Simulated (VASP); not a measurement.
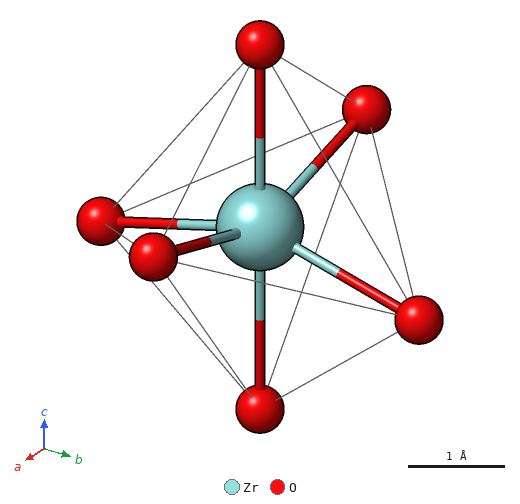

Coordination of Zr in ZrO₂ (I4_1/amd). Shape measures S are computed against regular polyhedra or, for capped shapes, the nearer of the equal-edge and equal-bond forms. Source: a cell listed in the Materials Project, as set up for an electronic-structure calculation.

> What geometry does the central atom have?

ZrO6: a strongly distorted octahedron (coordination number 6, S = 4.15; next best trigonal prism, S = 12.1).

> Does the central atom sit at the centroid of its ligands?

Yes, to within 0.01 Å; the site symmetry is -4m2.

> How long are the bonds?

4 × Zr–O 2.07 Å and 2 × Zr–O 2.16 Å. The next neighbour, not counted, lies at 3.34 Å.

Run time: the PBE single point behind this (6 atoms in its input) needed 4.6 min of wall time on one MPI rank of Intel Xeon Platinum 8488C (Sapphire Rapids). The host was shared with other jobs.
